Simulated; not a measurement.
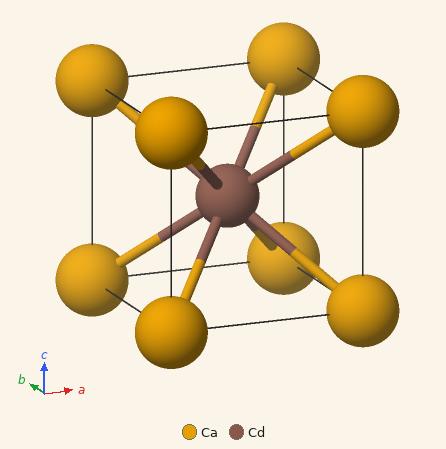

This ball-and-stick model is shown slightly off an axis. Thin lines show the conventional unit cell, with boundary atoms drawn in all their periodic places. Cell: a = 3.85 Å, b = 3.85 Å, c = 3.85 Å, α = 90.00°, β = 90.00°, γ = 90.00°.

The structure comes from a structure listed in the Materials Project. Earlier steps of the study may have refined or changed the cell and positions. It was the input of a calculation with the program.

**Caption:**

The compound is CaCd. Space group Pm-3m (No. 221), lattice primitive cubic. Among the common structure types it is caesium chloride (CsCl, B2) type. The cell has 2 atoms, namely 1 Ca, 1 Cd. The coordination shell of Ca holds eight Cd in a cubic arrangement at about 3.3 Å. Each Cd has eight Ca in a cubic arrangement at about 3.3 Å. The bonds build a three-dimensional framework.

All computed values are from DFT PBE, scalar-relativistic, plane waves, PAW. Settings: a cutoff energy of 420 eV, a 12×12×12 k-point mesh, Gaussian smearing of 0.1 eV, no spin polarisation.

**Is the electronic structure metallic or gapped?**

A metal: bands cross the Fermi level.

**How charged are the atoms, by the Bader scheme?**

Ca +1.24 e; Cd -1.24 e.

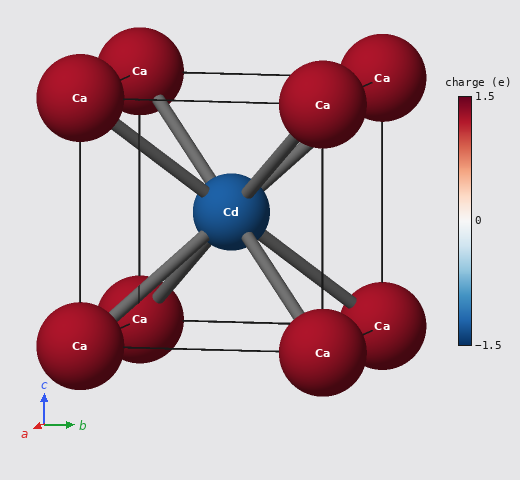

The atoms coloured by those charges. The run's cell of 2 atoms is drawn.

**Is the structure in equilibrium?**

Yes. All forces vanish to within 0.01 eV/Å. The pressure is 0.0 GPa, close to zero.

Timing: a run of the PBE single point behind this (2 atoms in its input) took 21 s (wall time) on one thread of Arm Neoverse V1. Command: `dft run input.yaml --threads 1 --pin off --max-ram 2560MiB --backend cpu --events-out ev --progress --plain --runs-dir out`. The host was shared with other jobs. The program was a development build.
